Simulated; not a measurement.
Input file:

```
crystal:
  lattice:
    - [0.0, 2.852855466, 2.852855466]
    - [2.852855466, 0.0, 2.852855466]
    - [2.852855466, 2.852855466, 0.0]
  atoms:
    - { symbol: Li, position: [0.25, 0.25, 0.25] }
    - { symbol: Li, position: [0.75, 0.75, 0.75] }
    - { symbol: S, position: [0.0, 0.0, 0.0] }
basis:
  ecutwfc: 420
kpoints:
  mp_grid: { grid: [8, 8, 8] }
hamiltonian:
  xc: pbe
scf:
  occupations: { method: fixed }
output:
  forces: true
  stress: true
  eigenvalues: true
  write_density: true
  write_potential: true
  elf: true
  volumetric_format: npy
relax:
  adjacent_minimum: "off"
  f_tol: 0.001
  max_steps: 60
  cell: { stress_tol: 0.02, p_target: 7.0 }
```

Run with:

```sh
dft run input.yaml --threads 1 --pin off --max-ram 1228MiB --backend cpu --events-out ev --progress --plain --runs-dir out
```

Below, planes, directions and counts refer to the conventional cell (a = 5.46 Å, b = 5.46 Å, c = 5.46 Å, α = 90.00°, β = 90.00°, γ = 90.00°).

The fields are those of the relaxed geometry.

Space group Fm-3m; computed pressure about 7 GPa in this cell.

Theory: DFT PBE, scalar-relativistic, plane waves, PAW.

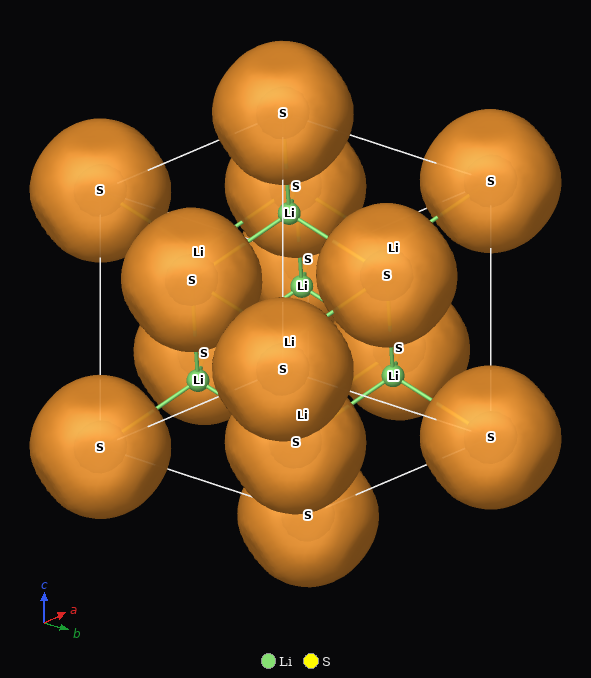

Li2S. Isosurface of the ELF at 0.65 (orange), seen at an oblique angle. Core shells and regions of very low density are left out. Sticks mark near contacts.

In a PAW calculation such maps are meaningful between the atoms, not at the nuclei.

What do the ELF domains correspond to?

The surface consists of four regions wrapped around S (the valence shell of each), counted in one cell of 12 atoms. Any copies at cell faces, edges or corners count once. Profiles from the grid: Li–S (2.36 Å): the ELF peaks at about 0.85 in the valence shell of S, 0.9 Å from its nucleus, and falls to about 0 next to Li (a closed-shell, largely ionic contact).

Does the calculation make it a metal, or give it a gap?

It is gapped, with a Kohn–Sham gap of 3.3 eV at the computed k-points (the band edges may lie off the mesh, which would make the gap smaller).

Run time: the PBE cell relaxation behind this (3 atoms in its input) took 9.2 s of wall time on one thread (processor not recorded). The program was a development build.
